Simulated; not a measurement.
System: F on a slab of content Hf₃N₄.

The given structure:
```yaml
crystal:
  lattice:
    - [3.18310, 0.00000, 0.00000]
    - [-1.59150, 2.75660, 0.00000]
    - [0.00000, 0.00000, 24.79690]
  atoms:
    - { symbol: N, position: [0.33333, 0.66667, 0.34278] }
    - { symbol: Hf, position: [0.66667, 0.33333, 0.39519] }
    - { symbol: N, position: [0.00000, 0.00000, 0.44759] }
    - { symbol: Hf, position: [0.33333, 0.66667, 0.50060] }
    - { symbol: N, position: [0.66667, 0.33333, 0.54856] }
    - { symbol: Hf, position: [0.00000, 0.00000, 0.61445] }
    - { symbol: N, position: [0.33333, 0.66667, 0.64628] }
```

One of the inputs:
```
crystal:
  lattice:
    - [3.1830776025, 0.0, 0.0]
    - [-1.5915388012, 2.756626066, 0.0]
    - [0.0, 0.0, 26.7969159377]
  atoms:
    - { symbol: "N", position: [0.3333333333, 0.6666666667, 0.3172006816] }
    - { symbol: Hf, position: [0.6666666667, 0.3333333333, 0.3656945453] }
    - { symbol: "N", position: [0.0, 0.0, 0.414188409] }
    - { symbol: Hf, position: [0.3333333333, 0.6666666667, 0.463240264] }
    - { symbol: "N", position: [0.6666666667, 0.3333333333, 0.5076141066] }
    - { symbol: Hf, position: [0.0, 0.0, 0.568591005] }
    - { symbol: "N", position: [0.3333333333, 0.6666666667, 0.5980476603] }
    - { symbol: F, position: [0.3333333333, 1.0, 0.6458143511] }
basis:
  ecutwfc: 420
kpoints:
  mp_grid: { grid: [9, 9, 1] }
hamiltonian:
  xc: pbesol
scf:
  occupations: { method: gaussian, width: 0.1 }
output:
  forces: true
  eigenvalues: true
relax:
  adjacent_minimum: "off"
  f_tol: 0.02
  max_steps: 25
  constraints: [{ sites: [0, 1, 2, 3, 4, 5, 6] }, { site: 7, fix: xy }]
efield:
  axis: 3
  dipole_correction: true
  ramp_width: 0.04
```

Command:
```bash
dft run input.yaml --threads 2 --pin off --max-ram 5120MiB --backend cpu --events-out ev --progress --plain --runs-dir out
```

Method: energy and height of an adatom over a grid of places on the top face of the given rigid slab, only its height relaxed, places count in fractions of the surface's own cell from its highest atom, energies count from the lowest place, plane waves with PAW datasets, Γ-centred k mesh. Level: PBEsol, no spin polarisation.

wave cutoff 420 eV; k mesh 9×9×1; occupations Gaussian; smearing width 0.1 eV; boundary dipole corrected; surface cell (1, 1).

Describe the result: the energy of the adatom over the surface cell, seen from above.

The lowest grid place is (0.667, 0.333) in fractions of the surface cell, with the adatom 1.30 Å high; the highest is (0.333, 0.667), 0.89 eV above it, at a height of 1.30 Å. On top of the highest surface atom it lies 0.37 eV above the lowest place. The adsorption energy at the lowest place is −1.37 eV, counted from the clean slab and the free adsorbate.

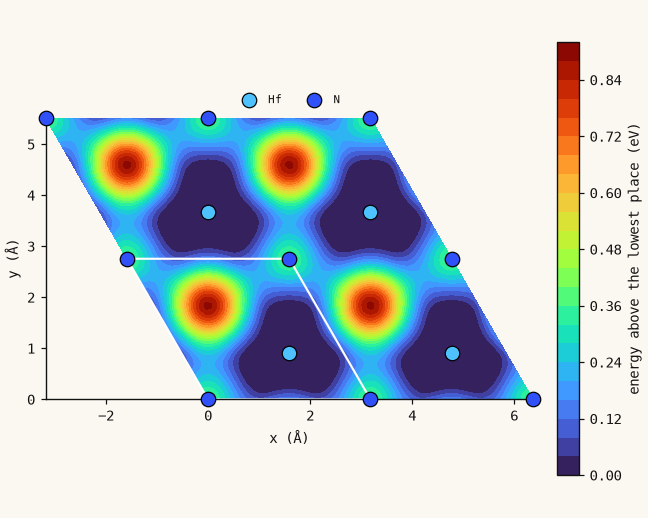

The map is interpolated from a 3×3 grid and repeated; circles mark the atoms within 1 Å of the top, the white lines the surface cell, whose origin is the highest atom.

Keep in mind: coarse k mesh; no spin polarisation, a magnetic state may lie lower; xc potential rough in thin density.

Run times: 5 timed runs behind this (PBEsol relaxation; inputs of 7 to 8 atoms) took 36 s to 2.2 min of wall time each (median 73 s), on 2 threads of Arm Neoverse V2 or Intel Xeon 6975P-C (Granite Rapids). The hosts were shared, and the program was a development build.
